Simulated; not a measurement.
Geometry relaxation of WSi2

System: WSi2 (3 atoms in the cell).
Method: DFT PBE, scalar-relativistic, plane waves, PAW, no spin polarisation.

The structure derives from an entry of the Crystallography Open Database. It belongs to a series of runs on one base structure; here: volume × 1.10, shape and atoms relaxed.

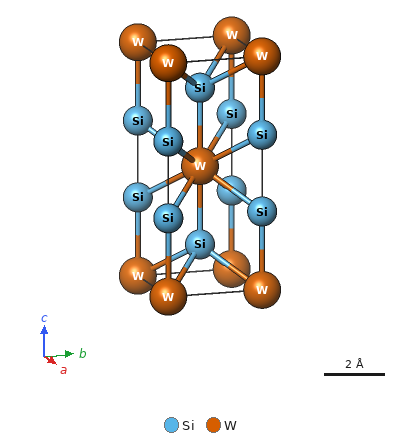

The starting structure (ball-and-stick view of the cell 2 times as large as that of the calculation, set on its symmetry axes, seen slightly off an axis). An atom can appear more than once, as a periodic image.

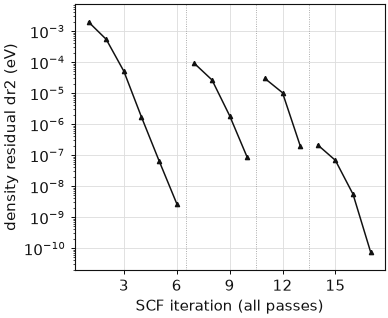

Convergence of the self-consistent field: density residual dr2 against the SCF iteration. The dotted lines part the SCF passes of the relaxation: geometry steps, rejected trials and re-solves on a re-selected basis. The passes take 6, 4, 3 and 4 iterations.

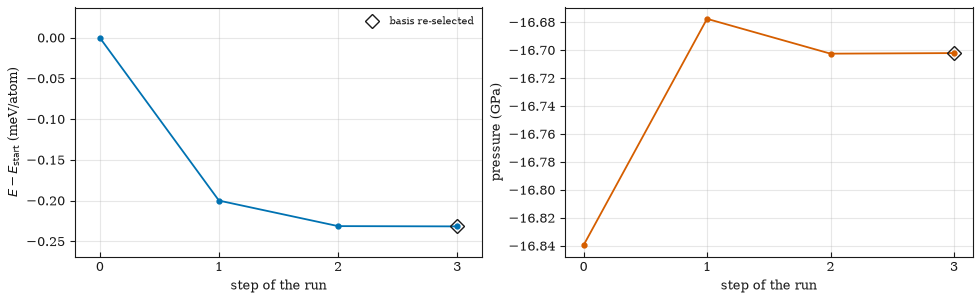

Progress of the relaxation, step by step (the first geometry is step 0 here and step 1 in the log). Over 2 geometry steps the energy falls by 0.2 meV per atom. The largest force component goes from 0.092 to 0.0042 eV/Å. Pressure: −16.84 GPa at the start and −16.70 GPa at the end. The largest moves relative to the cell, 0.006 Å, are those of Si1 and Si2. W stays in place. The space group stays I4/mmm (No. 139). A last SCF at the same geometry on a re-selected plane-wave basis shifts the energy by next to nothing (0.0 meV per atom). (Atoms are counted from 1 in the order of the input.)

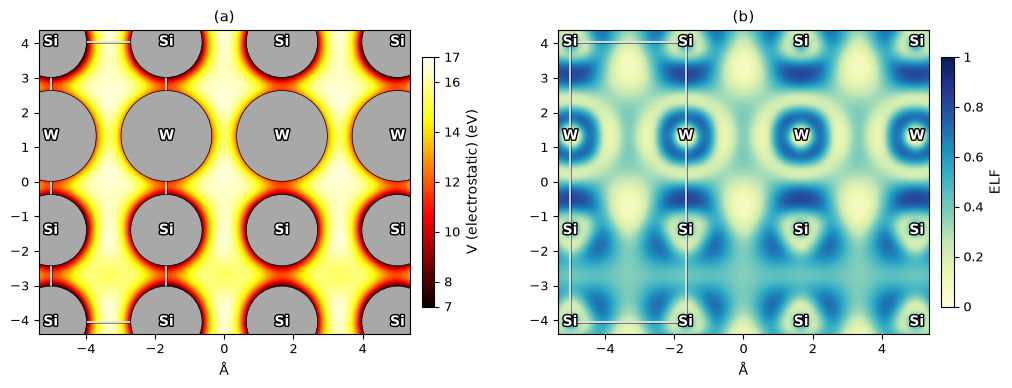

(a) electrostatic potential energy of an electron; (b) electron localisation function on the (100) plane of the conventional cell. Grey discs, where drawn, cover atomic cores. Si–W (2.72 Å): the ELF is about 0.45 at the midpoint. The strong features right at W lie inside the PAW spheres (semicore, d or f shells) and say nothing about bonding. Outside the cores the potential energy rises away from the atoms and is highest about 1.7 Å from the nearest atoms; outside the discs it spans about 9 eV, and its zero is arbitrary. In a PAW calculation such maps are meaningful between the atoms, not at the nuclei.

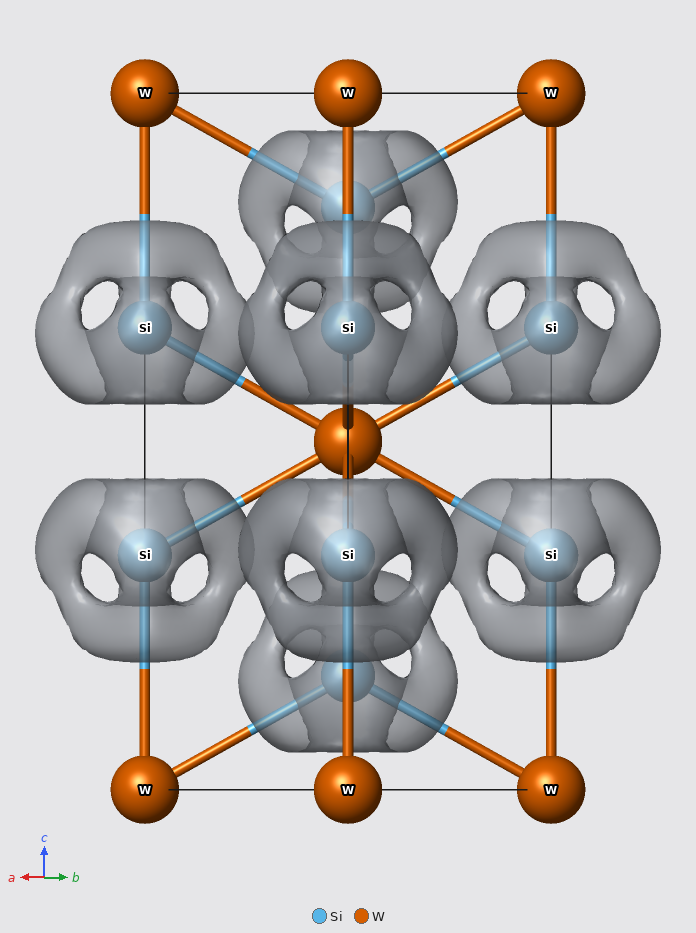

Isosurface of the ELF at 0.6 (grey), seen along [110]. Core shells and regions of very low density are left out. Sticks mark near contacts. The outline is the cell set on symmetry axes. Profiles from the grid: Si–W (2.71 Å): the ELF is about 0.50 at the midpoint.

The input that produced these results follows, with the program's output.

### The input
```yaml
crystal:
  lattice:
    - [-1.6686502579, 1.6686502579, 4.0507812605]
    - [1.6686502579, -1.6686502579, 4.0507812605]
    - [1.6686502579, 1.6686502579, -4.0507812605]
  atoms:
    - { symbol: Si, position: [0.3356159764, 0.3356159764, 0.0] }
    - { symbol: Si, position: [0.6643840236, 0.6643840236, 0.0] }
    - { symbol: W, position: [0.0, 0.0, 0.0] }
basis:
  ecutwfc: 420
kpoints:
  mp_grid: { grid: [18, 18, 18] }
hamiltonian:
  xc: pbe
scf:
  occupations: { method: gaussian, width: 0.1 }
output:
  forces: true
  stress: true
  eigenvalues: true
  write_density: true
  write_potential: true
  elf: true
  volumetric_format: npy
relax:
  adjacent_minimum: "off"
  f_tol: 0.01
  max_steps: 30
  cell: { stress_tol: 0.1, fix: [volume] }
```

Launched with:
```bash
dft run input.yaml --threads 1 --pin off --max-ram 2560MiB --backend cpu --events-out ev --progress --plain --runs-dir out
```

### Output
```
Engine: dft, aarch64-unknown-linux-gnu
Pseudopotentials: kind: paw
Pseudopotential: Si, paw, valence charge 4, recommended cutoff 420 eV (normal), Si.paw
Pseudopotential: W, paw, valence charge 14, recommended cutoff 420 eV (normal), W.paw
Functional definition: PBE
  parameter kappa = 0.804
  parameter beta = 0.06672455060314922
  exchange = pbe_x(kappa = kappa, mu = beta*pi^2/3)
  correlation = pbe_c(beta = beta)
Crystal: 3 atoms, lattice volume = 45.116 Å³
Basis set: ecut = 420 eV, 897 PW (Γ), exchange–correlation on 64×64×64 points (8 copies of the dense FFT grid, shifted against one another)
Bands: 15, of which v1, the nominal top of the filled ones, is band 11 counted from 1 (10 counted from 0)
Symmetry: 16 space group operations
Space group: I4/mmm (ITA 139), of the structure as read, at distance tolerance 3.6e-5 Å
k-points: 480 of 5832
Non-local potential: Si, projectors of the file, l = 0: 2, l = 1: 2, l = 2: 2
Non-local potential: W, projectors of the file, l = 0: 3, l = 1: 2, l = 2: 2, l = 3: 1
PAW form: soft (Blöchl's): semilocal exchange-correlation on the pseudo side does not see the compensation charge
PAW one-centre angular grid: Si, 110 points (default); XC on 64 Gauss nodes
PAW one-centre angular grid: W, 590 points (default); XC on 64 Gauss nodes
Initial density: superposition of atomic densities (neutral atoms: chi_scale 0, normalization atom), corrected by the library's trained network
Initial wavefunctions: pseudopotential atomic-orbital guess
Functional: x = pbe(κ = 0.804, μ = 0.2195149727645171), c = pbe(β = 0.06672455060314922)
SCF iter   1: F=—  HF=-11657.226913 eV  |F-HF|=—  |Δ(HF+E_count)|=         —  Δρ=3.13e-3  dr2=1.96e-3  ethr=1.77e-3  ⟨swp⟩=5.0  Hψ=41381  notcnv=0
preconditioner: auto → Kerker (q_TF=auto, 2.421 Å⁻¹)  [metal: Δε(μ)=0.057 eV  Ē_g=7.368 eV  σ=0.100 eV  W_gap=0.31  n_scr=10 (ndim 8)  ℏωp=20.7 eV  f_vac=0.000  D(μ)=0.23/eV (n_scr^D=0)]
SCF iter   2: F=—  HF=-11657.227472 eV  |F-HF|=—  |Δ(HF+E_count)|=   5.58e-4  Δρ=1.75e-3  dr2=5.43e-4  ethr=8.91e-6  ⟨swp⟩=1.1  Hψ=11270  notcnv=0
SCF iter   3: F=—  HF=-11657.227749 eV  |F-HF|=—  |Δ(HF+E_count)|=   2.78e-4  Δρ=3.60e-4  dr2=5.07e-5  ethr=2.47e-6  ⟨swp⟩=1.8  Hψ=9706  notcnv=0
SCF iter   4: F=—  HF=-11657.227743 eV  |F-HF|=—  |Δ(HF+E_count)|=   6.14e-6  Δρ=7.11e-5  dr2=1.69e-6  ethr=2.31e-7  ⟨swp⟩=2.6  Hψ=10482  notcnv=0
iter 5 did not close the SCF: its close was put off for the readings that it lacked (scf_convergence_deferred on its scf_iter line)
SCF iter   5: F=-11657.227744 eV  HF=-11657.227744 eV  |F-HF|=2.89e-8  |Δ(HF+E_count)|=   2.49e-7  Δρ=1.10e-5  dr2=6.52e-8  ethr=7.67e-9  ⟨swp⟩=2.0  Hψ=10282  notcnv=0
SCF iter   6: F=-11657.227744 eV  HF=-11657.227744 eV  |F-HF|=1.33e-9  |Δ(HF+E_count)|=  2.44e-10  Δρ=2.06e-6  dr2=2.72e-9  ethr=2.96e-10  ⟨swp⟩=6.6  Hψ=40906  notcnv=0
SCF 1 converged in 6 iterations: F = -11657.227744 eV  dr2 = 2.72e-9
  greatest PAW one-centre occupation: 1.000 electrons in one spin orbital (limit 2), on the W atom at site 2 (counted from 0), in its partial waves of l = 0
relax step   1: F+E_penalty+E_count = -11657.22774353 eV  Δ(F+E_penalty+E_count) = +0.000e0 eV  max|allowed force component| = 9.171e-2 eV/Å  Δτ_max = 0.0000 Å  P = -16.840 GPa  Ω = 45.116 Å³  fix = [volume]  reactions: volume -16.840 GPa  (6 SCF iters, dr2 threshold 1.00e-7 eV, accepted)
Initial density: handed on by an earlier stage of this run
Initial wavefunctions: those handed on with the density
iter 1 solved again at ethr=3.01e-7 eV; its pass at ethr=3.10e-3 eV (dr2=6.62e-5 eV) is discarded
SCF iter   1: F=—  HF=-11657.228372 eV  |F-HF|=—  |Δ(HF+E_count)|=         —  Δρ=5.25e-4  dr2=9.08e-5  ethr=3.01e-7  ⟨swp⟩=2.1  Hψ=43469  notcnv=0
preconditioner: auto → Kerker (q_TF=auto, 2.421 Å⁻¹)  [metal: Δε(μ)=0.038 eV  Ē_g=7.375 eV  σ=0.100 eV  W_gap=0.20  n_scr=10 (ndim 8)  ℏωp=20.7 eV  f_vac=0.000  D(μ)=0.24/eV (n_scr^D=0)]
SCF iter   2: F=—  HF=-11657.228353 eV  |F-HF|=—  |Δ(HF+E_count)|=   1.98e-5  Δρ=2.85e-4  dr2=2.66e-5  ethr=3.01e-7  ⟨swp⟩=1.1  Hψ=7449  notcnv=0
SCF iter   3: F=—  HF=-11657.228344 eV  |F-HF|=—  |Δ(HF+E_count)|=   8.21e-6  Δρ=5.40e-5  dr2=1.87e-6  ethr=1.21e-7  ⟨swp⟩=2.3  Hψ=10544  notcnv=0
SCF iter   4: F=-11657.228344 eV  HF=-11657.228344 eV  |F-HF|=3.23e-8  |Δ(HF+E_count)|=   4.37e-7  Δρ=1.41e-5  dr2=8.42e-8  ethr=1.36e-9  ⟨swp⟩=9.9  Hψ=51582  notcnv=0
SCF 2 converged in 4 iterations: F = -11657.228344 eV  dr2 = 8.42e-8
relax step   2: F+E_penalty+E_count = -11657.22834393 eV  Δ(F+E_penalty+E_count) = -6.004e-4 eV  max|allowed force component| = 6.128e-3 eV/Å  Δτ_max = 0.0060 Å  P = -16.678 GPa  Ω = 45.116 Å³  fix = [volume]  reactions: volume -16.678 GPa  (4 SCF iters, dr2 threshold 3.00e-7 eV, accepted)
iter 1 solved again at ethr=7.77e-8 eV; its pass at ethr=3.10e-3 eV (dr2=1.71e-5 eV) is discarded
SCF iter   1: F=—  HF=-11657.228450 eV  |F-HF|=—  |Δ(HF+E_count)|=         —  Δρ=2.21e-4  dr2=2.97e-5  ethr=7.77e-8  ⟨swp⟩=2.0  Hψ=43001  notcnv=0
preconditioner: auto → Kerker (q_TF=auto, 2.421 Å⁻¹)  [metal: Δε(μ)=0.041 eV  Ē_g=7.374 eV  σ=0.100 eV  W_gap=0.23  n_scr=10 (ndim 8)  ℏωp=20.7 eV  f_vac=0.000  D(μ)=0.24/eV (n_scr^D=0)]
SCF iter   2: F=—  HF=-11657.228442 eV  |F-HF|=—  |Δ(HF+E_count)|=   8.23e-6  Δρ=1.24e-4  dr2=1.03e-5  ethr=7.77e-8  ⟨swp⟩=2.0  Hψ=9724  notcnv=0
SCF iter   3: F=-11657.228438 eV  HF=-11657.228438 eV  |F-HF|=1.48e-7  |Δ(HF+E_count)|=   3.93e-6  Δρ=1.55e-5  dr2=2.03e-7  ethr=1.36e-9  ⟨swp⟩=7.6  Hψ=49663  notcnv=0
SCF 3 converged in 3 iterations: F = -11657.228438 eV  dr2 = 2.03e-7
relax step   3: F+E_penalty+E_count = -11657.22843790 eV  Δ(F+E_penalty+E_count) = -9.397e-5 eV  max|allowed force component| = 4.017e-3 eV/Å  Δτ_max = 0.0002 Å  P = -16.703 GPa  Ω = 45.116 Å³  fix = [volume]  reactions: volume -16.703 GPa  (3 SCF iters, dr2 threshold 3.00e-7 eV, accepted)
Initial wavefunctions: pseudopotential atomic-orbital guess (no wavefunctions were taken with the density)
iter 1 solved again at ethr=1.77e-8 eV; its pass at ethr=3.10e-3 eV (dr2=3.89e-6 eV) is discarded
SCF iter   1: F=—  HF=-11657.228438 eV  |F-HF|=—  |Δ(HF+E_count)|=         —  Δρ=3.86e-5  dr2=2.13e-7  ethr=1.77e-8  ⟨swp⟩=3.2  Hψ=61665  notcnv=0
preconditioner: auto → Kerker (q_TF=auto, 2.421 Å⁻¹)  [metal: Δε(μ)=0.044 eV  Ē_g=7.374 eV  σ=0.100 eV  W_gap=0.24  n_scr=10 (ndim 8)  ℏωp=20.7 eV  f_vac=0.000  D(μ)=0.24/eV (n_scr^D=0)]
SCF iter   2: F=—  HF=-11657.228438 eV  |F-HF|=—  |Δ(HF+E_count)|=   3.67e-8  Δρ=2.02e-5  dr2=6.79e-8  ethr=9.68e-10  ⟨swp⟩=1.7  Hψ=9158  notcnv=0
SCF iter   3: F=—  HF=-11657.228439 eV  |F-HF|=—  |Δ(HF+E_count)|=   2.95e-7  Δρ=2.38e-6  dr2=5.50e-9  ethr=3.09e-10  ⟨swp⟩=2.5  Hψ=10368  notcnv=0
SCF iter   4: F=-11657.228439 eV  HF=-11657.228439 eV  |F-HF|=1.77e-9  |Δ(HF+E_count)|=   3.17e-9  Δρ=1.41e-6  dr2=7.45e-11  ethr=1.00e-12  ⟨swp⟩=5.8  Hψ=39435  notcnv=0
SCF 4 converged in 4 iterations: F = -11657.228439 eV  dr2 = 7.45e-11
relax step   4: F+E_penalty+E_count = -11657.22843867 eV  Δ(F+E_penalty+E_count) = -7.692e-7 eV  max|allowed force component| = 4.175e-3 eV/Å  Δτ_max = 0.0000 Å  P = -16.702 GPa  Ω = 45.116 Å³  fix = [volume]  reactions: volume -16.702 GPa  stress off target by 4.69e-2 GPa on what of the cell is left free  SCF on the basis re-selected at this cell (its energy is not comparable with the rows above)  (4 SCF iters)
basis re-selected at this cell: Δ(F+E_penalty+E_count) = -7.692e-7 eV, ΔP = +0.000 GPa vs the last step (what re-selecting the basis moved, of the pressure what is left beyond the Pulay correction that the steps carried, after the strain that the cell walked since its last selection, with what the two solves' SCF thresholds leave and, on support functions, any second-order correction that the steps lacked; it is no measure of the basis error at this ecutwfc). This SCF's stress stands 4.69e-2 GPa from its target on what of the cell is left free (relax.cell.stress_tol is 1.00e-1 GPa) and its largest allowed force component is 4.18e-3 eV/Å (relax.f_tol is 1.00e-2 eV/Å): within both
SCF converged after 4 iterations
Free energy (F): -11657.228439 eV
Harris-Foulkes:  -11657.228439 eV  (|F-HF|=1.77e-9)
Internal energy: -11657.227224 eV  (E = F + TS)
E sigma→0 (E₀):  -11657.227831 eV
Entropy (-TS):   -0.001215 eV (-0.405 meV/atom)
Fermi energy:    14.694182 eV
--- Per-component energies (eV) ---
  E_band       = -120.581528
  E_kinetic    = 531.435549
  E_local      = -1021.249199  (includes V_loc(G=0)·N_el)
  E_nonlocal   = 49.494290
  E_hartree    = 391.555741
  E_xc         = -378.078553
  E_vxc        = -333.515864  (∫ρ·V_xc dr)
  E_paw        = -9587.579600  (= ΣΔE_a)
  E_vpaw       = -129.857791  (= ΣTr[D̂ρ^β])
  E_aug_tail   = -0.000047  (compensation charges beyond the density's cutoff)
  E_ewald      = -1642.805405
  E_smearing   = -0.001215  (= −TS)
  E_closure    = 0.000000  (closes the sum)
  Σ components = -11657.228439   (vs F -11657.228439, Δ=0.00e0)
--- Forces (eV/Å), atoms counted from 1 ---
  atom   1  Si    -0.00000000     0.00000000    -0.00417520
  atom   2  Si    -0.00000000     0.00000000     0.00417520
  atom   3  W     -0.00000000     0.00000000     0.00000000
  max |Σ_I F_I| component: 2.78e-17 eV/Å
--- Stress (GPa, compression-positive) ---
      -16.678686      -0.000000      -0.000000
       -0.000000     -16.678686      -0.000000
       -0.000000      -0.000000     -16.748993
  P = ⅓ Tr σ = -16.7021 GPa (-167.021 kbar)
--- Band table (eV; the first three rows and the last of 480) ---
  k-point 0: bands = ["-59.2814", "-23.5194", "-23.5194", "-23.4815", "1.5722", "8.5493", "10.9256", "11.8794", "12.1994", "12.1994", "15.1904", "16.8970", "17.3945", "17.3945", "18.0948"]
  k-point 1: bands = ["-59.2811", "-23.5233", "-23.5229", "-23.4808", "1.6626", "8.6300", "10.6730", "11.8885", "11.9830", "12.4788", "14.7324", "16.7436", "17.4410", "17.4609", "18.2875"]
  k-point 2: bands = ["-59.2804", "-23.5347", "-23.5332", "-23.4786", "1.9303", "8.8579", "10.2356", "11.4523", "11.9218", "12.9332", "13.7290", "16.5145", "17.5769", "17.6323", "18.5881"]
  k-point 479: bands = ["-59.2813", "-23.5201", "-23.5201", "-23.4908", "3.6717", "4.3316", "11.4475", "12.4865", "13.9095", "13.9095", "14.2851", "14.2851", "15.3309", "18.4126", "18.9139"]
--- Relaxed structure (3 steps of the walk, 3 accepted, 1 SCFs on fresh bases) ---
  F+E_penalty+E_count = -11657.22843867 eV   max|allowed force component| = 4.175e-3 eV/Å   (the final SCF, on the basis selected at the relaxed cell)
  cell:  # Å, volume = 45.1159 Å³
    - [-1.6697260674061227, 1.6697260674061227, 4.045563081089268]
    - [1.6697260674061227, -1.6697260674061227, 4.045563081089268]
    - [1.6697260674061227, 1.6697260674061227, -4.045563081089268]
  atoms:
    - { symbol: Si, position: [0.3363712070740345, 0.3363712070740345, 6.891220716592251e-36] }
    - { symbol: Si, position: [0.6636287929259657, 0.6636287929259657, 9.952817082201323e-36] }
    - { symbol: W, position: [-3.568701452096932e-20, -3.568701452096934e-20, -1.7132423332362123e-35] }
```

### Trajectory as extended XYZ (Å, eV, eV/Å), 4 frames, from step=1 to step=4
```
3
Lattice="-1.6686 1.6686 4.0508 1.6686 -1.6686 4.0508 1.6686 1.6686 -4.0508" Properties=species:S:1:pos:R:3:forces:R:3 step=1 energy=-11657.22774 pressure_GPa=-16.84
Si    0.0000    0.0000    2.7190    0.0000   0.0000   0.0917
Si    0.0000    0.0000    5.3825    0.0000   0.0000  -0.0917
W     0.0000    0.0000    0.0000    0.0000   0.0000   0.0000
3
Lattice="-1.6709 1.6709 4.0400 1.6709 -1.6709 4.0400 1.6709 1.6709 -4.0400" Properties=species:S:1:pos:R:3:forces:R:3 step=2 energy=-11657.22834 pressure_GPa=-16.68
Si    0.0000    0.0000    2.7177    0.0000   0.0000  -0.0061
Si    0.0000    0.0000    5.3623    0.0000   0.0000   0.0061
W     0.0000    0.0000    0.0000    0.0000   0.0000   0.0000
3
Lattice="-1.6697 1.6697 4.0456 1.6697 -1.6697 4.0456 1.6697 1.6697 -4.0456" Properties=species:S:1:pos:R:3:forces:R:3 step=3 energy=-11657.22844 pressure_GPa=-16.70
Si    0.0000    0.0000    2.7216    0.0000   0.0000  -0.0040
Si    0.0000    0.0000    5.3695    0.0000   0.0000   0.0040
W     0.0000    0.0000    0.0000    0.0000   0.0000   0.0000
3
Lattice="-1.6697 1.6697 4.0456 1.6697 -1.6697 4.0456 1.6697 1.6697 -4.0456" Properties=species:S:1:pos:R:3:forces:R:3 step=4 energy=-11657.22844 pressure_GPa=-16.70
Si    0.0000    0.0000    2.7216    0.0000   0.0000  -0.0042
Si    0.0000    0.0000    5.3695    0.0000   0.0000   0.0042
W     0.0000    0.0000    0.0000    0.0000   0.0000   0.0000
```

### Summary

- outcome: converged
- space group (tolerance 0.01 Å): I4/mmm (139)
- electrons treated: 22
- free energy: −11657.2284 eV
- Fermi energy: 14.694 eV
- gap on the k-point mesh: none (metallic)
- pressure: −16.70 GPa
- final volume: 45.12 Å³
- largest force (length of the vector) at the end: 0.004 eV/Å
- final cell: a = 4.684 Å, b = 4.684 Å, c = 4.684 Å, α = 138.24°, β = 138.24°, γ = 60.54°
- hardware: 1 thread of Arm Neoverse V1, 24 GiB of memory available, shared host
- wall time: 91 s
- peak memory: 0.59 GiB

### Remarks

Spin–orbit coupling is left out, which matters for W. The cell is under a tension of 16.7 GPa at this level, so it is not at its volume of zero pressure.
